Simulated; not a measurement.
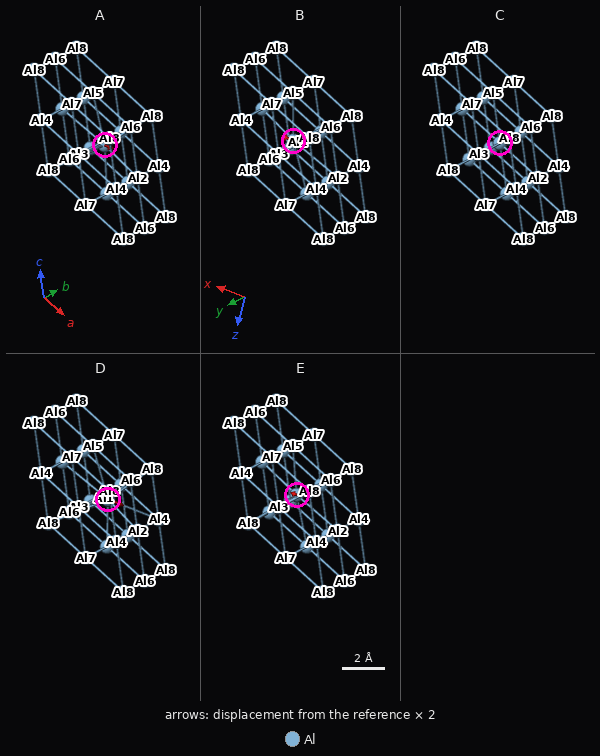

Solid Al (Im-3m): Al1 (one in each cell of 8 atoms) is moved along Cartesian [1 0 0], all else fixed. A ball-and-stick model of the cell of the calculation, seen slightly off an axis. The ringed atoms are those of the scanned coordinate. Red arrows: displacements from the reference.

These are results of DFT PBE, scalar-relativistic, plane waves, PAW, not measurements. (plane-wave cutoff 420 eV; k-point mesh 14 × 14 × 14; occupations gaussian; smearing width 0.15 eV; no spin polarisation). Energies (free energies at the smearing named) are counted from the relaxed crystal.

Q: Rank the frames from lowest to highest energy.

A: Lowest first: C (the displacement 0.00 Å, 0 meV/cell), E (the displacement 0.18 Å, 64 meV/cell), A (the displacement −0.27 Å, 145 meV/cell), B (the displacement 0.36 Å, 259 meV/cell), D (the displacement −0.45 Å, 407 meV/cell). Over the whole scan: of the computed points the lowest is at the displacement 0.00 Å, 0 meV/cell. At the ends of the scan the energy is 407 meV/cell (−0.45 Å) and 259 meV/cell (0.36 Å). A fit over the points gives a curvature at zero of about 4 eV/Å². At the highest point the shortest interatomic distance is 2.57 Å, against 2.80 Å in the reference. The distortion takes the space group from Im-3m to I4mm.

Run times: 6 of the runs behind this (PBE single point; inputs of 8 atoms) took 18 to 43 s of wall time each (median 42 s), on one thread of Intel Xeon Platinum 8259CL (Skylake/Cascade Lake). Launch command: `dft run input.yaml --threads 1 --pin off --max-ram 2560MiB --backend cpu --events-out ev --progress --plain --runs-dir out`. The hosts were shared with other jobs. The program was a development build.
